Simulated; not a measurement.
# Al₃GaN₄: a changed input and its effect

System: Al₃GaN₄ (Pm, 8 atoms in the cell).
Method of run A: DFT PBE, scalar-relativistic, plane waves, PAW, no spin polarisation.

The structure derives from a Materials Project entry. Text and figures count atoms from 1; the logs count them from 0 in places.

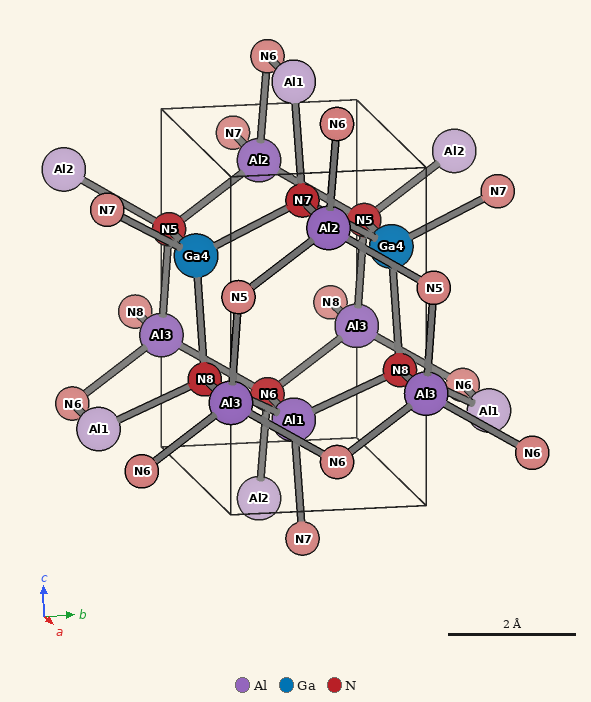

Figure 1. The structure (ball-and-stick view of the cell of the calculation, seen slightly off an axis; neighbours outside the cell are drawn fainter; atoms are numbered from 1 in the order of the input). Near neighbours in the crystal (not all of them lie inside the picture): Al has 4 N at 1.89 to 1.92 Å; Ga has 4 N at 1.95 to 1.98 Å; N has 3 Al at 1.90 to 1.92 Å and 1 Ga at 1.96 to 1.98 Å; N has 4 Al at 1.91 to 1.92 Å; N has 2 Al at 1.89 to 1.91 Å and 2 Ga at 1.95 Å.

Input, run A:
```yaml
crystal:
  lattice:
    - [5.0830036552, 0.0, -0.0001787476]
    - [0.0, 3.1510559615, 0.0]
    - [-0.0035781495, 0.0, 5.4553981688]
  atoms:
    - { symbol: Al, position: [0.5001730937, 0.5, 0.1672992374] }
    - { symbol: Al, position: [0.0006527181, 0.5, 0.8350343132] }
    - { symbol: Al, position: [0.0009449671, 0.0, 0.3314836933] }
    - { symbol: Ga, position: [0.4994078364, 0.0, 0.6662203238] }
    - { symbol: "N", position: [0.1100961161, 0.0, 0.6662733443] }
    - { symbol: "N", position: [0.1228290361, 0.5, 0.1671683463] }
    - { symbol: "N", position: [0.6258355402, 0.5, 0.841234153] }
    - { symbol: "N", position: [0.6236596923, 0.0, 0.3252875887] }
basis:
  ecutwfc: 420
kpoints:
  mp_grid: { grid: [6, 8, 4] }
hamiltonian:
  xc: pbe
scf:
  occupations: { method: gaussian, width: 0.05 }
output:
  forces: true
  stress: true
  eigenvalues: true
```

Command:
```bash
dft run input.yaml --threads 2 --pin off --max-ram 5120MiB --backend cpu --events-out ev --progress --plain --runs-dir out
```

Hardware: 2 threads of Intel Xeon @ 2.70GHz, 189 GiB of memory available, shared host.

Output, shortened to warnings, some set-up lines, iterations and results (run A):
```
Basis set: ecut = 420 eV, 1701 PW (Γ), exchange–correlation on 72×48×80 points (8 copies of the dense FFT grid, shifted against one another)
Symmetry: 2 space group operations
k-points: 70 of 192 (time reversal used)
Initial density: superposition of atomic densities (neutral atoms: chi_scale 0, normalization atom), corrected by the library's trained network
[...]
SCF iter   1: F=—  HF=-6940.640476 eV  |F-HF|=—  |Δ(HF+E_count)|=         —  Δρ=1.36e-3  dr2=3.10e-3  ethr=1.77e-3  ⟨swp⟩=6.3  Hψ=9946  notcnv=0  defer=15
SCF iter   2: F=—  HF=-6940.640378 eV  |F-HF|=—  |Δ(HF+E_count)|=   9.83e-5  Δρ=7.48e-4  dr2=7.39e-4  ethr=7.39e-6  ⟨swp⟩=2.2  Hψ=3913  notcnv=0  defer=29
SCF iter   3: F=—  HF=-6940.640355 eV  |F-HF|=—  |Δ(HF+E_count)|=   2.29e-5  Δρ=2.90e-4  dr2=1.72e-4  ethr=1.76e-6  ⟨swp⟩=2.8  Hψ=3475  notcnv=0  defer=6
SCF iter   4: F=—  HF=-6940.640320 eV  |F-HF|=—  |Δ(HF+E_count)|=   3.47e-5  Δρ=8.65e-5  dr2=8.73e-6  ethr=4.10e-7  ⟨swp⟩=2.0  Hψ=2985  notcnv=0  defer=6
SCF iter   5: F=—  HF=-6940.639970 eV  |F-HF|=—  |Δ(HF+E_count)|=   3.50e-4  Δρ=4.68e-5  dr2=1.43e-6  ethr=2.08e-8  ⟨swp⟩=2.0  Hψ=3246  notcnv=0  defer=6
SCF iter   6: F=—  HF=-6940.639970 eV  |F-HF|=—  |Δ(HF+E_count)|=   8.11e-8  Δρ=1.52e-5  dr2=1.78e-7  ethr=3.42e-9  ⟨swp⟩=2.0  Hψ=3261  notcnv=0  defer=6
SCF iter   7: F=-6940.639970 eV  HF=-6940.639970 eV  |F-HF|=6.73e-9  |Δ(HF+E_count)|=   1.08e-8  Δρ=5.16e-6  dr2=1.72e-8  ethr=2.38e-10  ⟨swp⟩=8.1  Hψ=8297  notcnv=0
SCF 1 converged in 7 iterations: F = -6940.639970 eV  dr2 = 1.72e-8
SCF converged after 7 iterations
Free energy (F): -6940.639970 eV
Harris-Foulkes:  -6940.639970 eV  (|F-HF|=6.73e-9)
Internal energy: -6940.639970 eV  (E = F + TS)
E sigma→0 (E₀):  -6940.639970 eV
Fermi energy:    9.211076 eV
--- Per-component energies (eV) ---
  E_band       = 18.198463
  E_kinetic    = 721.893007
  E_local      = -3184.322505  (includes V_loc(G=0)·N_el)
  E_nonlocal   = 640.157770
  E_hartree    = 1402.112027
  E_xc         = -433.237224
  E_vxc        = -456.650217  (∫ρ·V_xc dr)
  E_paw        = -3905.580622  (= ΣΔE_a)
  E_vpaw       = -507.105752  (= ΣTr[D̂ρ^β])
  E_aug_tail   = 0.000343  (compensation charges beyond the density's cutoff)
  E_ewald      = -2181.662767
  E_smearing   = -0.000000  (= −TS)
  E_closure    = -0.000000  (closes the sum)
  Σ components = -6940.639970   (vs F -6940.639970, Δ=0.00e0)
--- Forces (eV/Å), atoms counted from 1 ---
  atom   1  Al    -0.00017953     0.00000000     0.00041713
  atom   2  Al    -0.00050236     0.00000000     0.00040736
  atom   3  Al     0.00034268     0.00000000    -0.00044811
  atom   4  Ga    -0.00006693     0.00000000    -0.00049353
  atom   5  N     -0.00095377     0.00000000     0.00020147
  atom   6  N      0.00052549     0.00000000    -0.00027852
  atom   7  N      0.00024257    -0.00000000     0.00076402
  atom   8  N      0.00059628    -0.00000000    -0.00054679
  max |Σ_I F_I| component: 2.30e-5 eV/Å
--- Stress (GPa, compression-positive) ---
        0.003680       0.000000      -0.001136
        0.000000       0.004621       0.000000
       -0.001160       0.000000       0.001688
  P = ⅓ Tr σ = 0.0033 GPa (0.033 kbar)
```

The input of run B differs as follows (lines with − go, lines with + come):
```diff
-  ecutwfc: 420
+  ecutwfc: "600 eV"
+  precision: f64
+  algorithm: density_mixing
+  eigensolver: { kind: davidson }
```

Predict how the results change.

The free energy of run B is 2.8 meV per atom lower, which comes mainly from the change of cutoff or grids; a solver setting shouldn't move a converged energy. More plane waves can only lower the energy of a fixed Hamiltonian, so the higher cutoff gives the lower value. The number of SCF iterations is the same. The plane waves at Γ go from 1701 to 2913. On the same kind of shared host run B took about 2.7 times as long.

Output, shortened to warnings, some set-up lines, iterations and results (run B):
```
Basis set: ecut = 600 eV, 2913 PW (Γ), exchange–correlation on 90×54×90 points (8 copies of the dense FFT grid, shifted against one another)
Symmetry: 2 space group operations
k-points: 70 of 192 (time reversal used)
Initial density: superposition of atomic densities (neutral atoms: chi_scale 0, normalization atom), corrected by the library's trained network
[...]
SCF iter   1: F=—  HF=-6940.661921 eV  |F-HF|=—  |Δ(HF+E_count)|=         —  Δρ=1.46e-3  dr2=3.06e-3  ethr=1.77e-3  ⟨swp⟩=11.2  Hψ=11383  notcnv=0
SCF iter   2: F=—  HF=-6940.662774 eV  |F-HF|=—  |Δ(HF+E_count)|=   8.53e-4  Δρ=7.89e-4  dr2=8.48e-4  ethr=7.29e-6  ⟨swp⟩=4.5  Hψ=6393  notcnv=0  defer=3
SCF iter   3: F=—  HF=-6940.662683 eV  |F-HF|=—  |Δ(HF+E_count)|=   9.15e-5  Δρ=3.46e-4  dr2=2.04e-4  ethr=2.02e-6  ⟨swp⟩=3.0  Hψ=3872  notcnv=0
SCF iter   4: F=—  HF=-6940.662643 eV  |F-HF|=—  |Δ(HF+E_count)|=   3.99e-5  Δρ=1.10e-4  dr2=1.44e-5  ethr=3.54e-8  ⟨swp⟩=3.9  Hψ=7651  notcnv=0
SCF iter   5: F=—  HF=-6940.662619 eV  |F-HF|=—  |Δ(HF+E_count)|=   2.36e-5  Δρ=4.82e-5  dr2=1.55e-6  ethr=3.44e-8  ⟨swp⟩=3.8  Hψ=4302  notcnv=0
SCF iter   6: F=—  HF=-6940.662619 eV  |F-HF|=—  |Δ(HF+E_count)|=   7.77e-8  Δρ=2.07e-5  dr2=3.82e-7  ethr=3.70e-9  ⟨swp⟩=3.9  Hψ=4711  notcnv=0
SCF iter   7: F=-6940.662619 eV  HF=-6940.662619 eV  |F-HF|=1.15e-8  |Δ(HF+E_count)|=   8.58e-8  Δρ=5.03e-6  dr2=1.69e-8  ethr=9.11e-10  ⟨swp⟩=3.7  Hψ=4610  notcnv=0
SCF 1 converged in 7 iterations: F = -6940.662619 eV  dr2 = 1.69e-8
  Residual-converged pass: ⟨swp⟩=3.0  Hψ=4528  notcnv=0  max |occ|·‖R‖ = 5.7e-6 eV (tolerance 6.7e-6 eV)  dr2=1.83e-8  dr2_onsite=1.40e-8  max |Δocc| = 0.0e0
SCF converged after 7 iterations
Free energy (F): -6940.662619 eV
Harris-Foulkes:  -6940.662619 eV  (|F-HF|=1.15e-8)
Internal energy: -6940.662619 eV  (E = F + TS)
E sigma→0 (E₀):  -6940.662619 eV
Fermi energy:    9.211064 eV
--- Per-component energies (eV) ---
  E_band       = 18.161429
  E_kinetic    = 721.459780
  E_local      = -3184.646794  (includes V_loc(G=0)·N_el)
  E_nonlocal   = 640.931276
  E_hartree    = 1402.405242
  E_xc         = -433.121228
  E_vxc        = -456.499106  (∫ρ·V_xc dr)
  E_paw        = -3906.028179  (= ΣΔE_a)
  E_vpaw       = -507.897362  (= ΣTr[D̂ρ^β])
  E_aug_tail   = 0.000051  (compensation charges beyond the density's cutoff)
  E_ewald      = -2181.662767
  E_smearing   = -0.000000  (= −TS)
  E_closure    = 0.000000  (closes the sum)
  Σ components = -6940.662619   (vs F -6940.662619, Δ=0.00e0)
--- Forces (eV/Å), atoms counted from 1 ---
  atom   1  Al     0.00000618     0.00000000     0.00025901
  atom   2  Al    -0.00057045     0.00000000     0.00043411
  atom   3  Al     0.00041406     0.00000000    -0.00047680
  atom   4  Ga    -0.00016820     0.00000000    -0.00048932
  atom   5  N     -0.00032562     0.00000000     0.00022396
  atom   6  N      0.00050839     0.00000000    -0.00025720
  atom   7  N     -0.00022993    -0.00000000     0.00047502
  atom   8  N      0.00037331    -0.00000000    -0.00017699
  max |Σ_I F_I| component: 8.21e-6 eV/Å
--- Stress (GPa, compression-positive) ---
       -0.011123       0.000000      -0.001133
        0.000000      -0.011171       0.000000
       -0.001158       0.000000      -0.013495
  P = ⅓ Tr σ = -0.0119 GPa (-0.119 kbar)
```

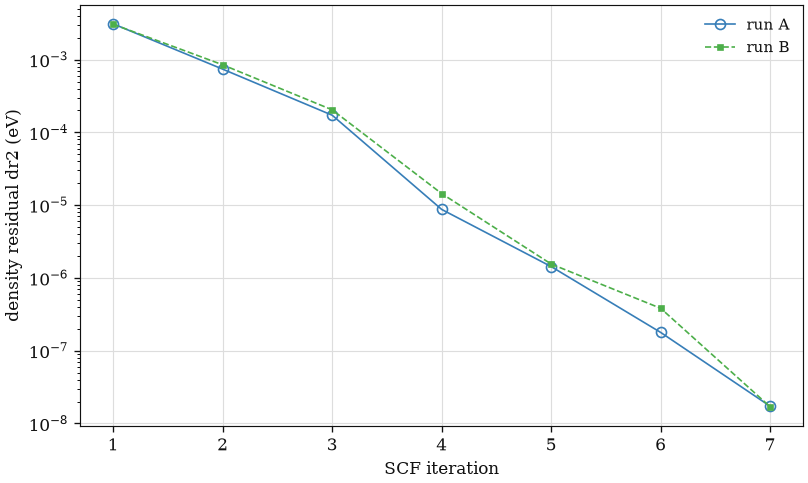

Figure 2. Convergence of the two runs: density residual dr2 against the SCF iteration. Run A takes 7 iterations in all, and run B takes 7.

The two runs side by side:

| quantity | run A | run B |
| --- | --- | --- |
| outcome | converged | converged |
| free energy per atom (eV) | −867.5800 | −867.5828 |
| gap on the mesh (eV) | 3.37 | 3.38 |
| pressure (GPa) | 0.00 | −0.01 |
| largest force (eV/Å) | 0.001 | 0.001 |
| SCF iterations | 7 | 7 |
| irreducible k-points | 70 | 70 |
| plane waves at Γ | 1701 | 2913 |
| wall time (shared host) | 11 s | 29 s |
